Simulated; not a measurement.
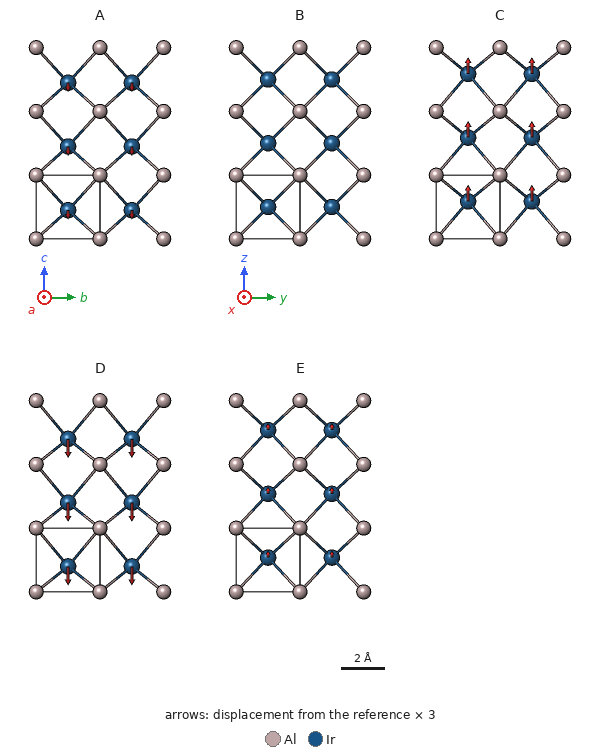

A crystal of AlIr (Pm-3m): the whole Ir sublattice is shifted rigidly, along Cartesian [0 0 1], all else fixed. The picture is a ball-and-stick view of the cell of the calculation, repeated 3 × 2 × 3 with one cell outlined, seen along the a axis. Red arrows: displacements from the reference.

All numbers below come from DFT PBEsol, scalar-relativistic, plane waves, PAW. Settings: plane-wave cutoff 420 eV; k-point mesh 16 × 16 × 16; occupations gaussian; smearing width 0.15 eV; no spin polarisation. Energies (free energies at the smearing named) are counted from the cell as listed in its source, which wasn't relaxed.

Rank the frames from lowest to highest energy.

Answer. Lowest first: B (the displacement 0.00 Å, 0 meV/cell), E (the displacement 0.1125 Å, 46 meV/cell), A (the displacement −0.15 Å, 82 meV/cell), C (the displacement 0.2625 Å, 252 meV/cell), D (the displacement −0.30 Å, 330 meV/cell). Over the whole scan: the lowest computed point lies at the displacement 0.00 Å (0 meV/cell). The end points stand at 330 meV/cell (−0.30 Å) and 330 meV/cell (0.30 Å). A fit over the points gives a curvature at zero of about 7.2 eV/Å² per cell. The well is symmetric. At the highest point the shortest interatomic distance is 2.43 Å, against 2.59 Å in the reference. The distortion takes the space group from Pm-3m to P4mm.

Cost: 9 of the runs behind this (PBEsol single point; inputs of 2 atoms) took 3.9 to 18 s of wall time each (median 13 s), on one thread (processor not recorded). The program was a development build.
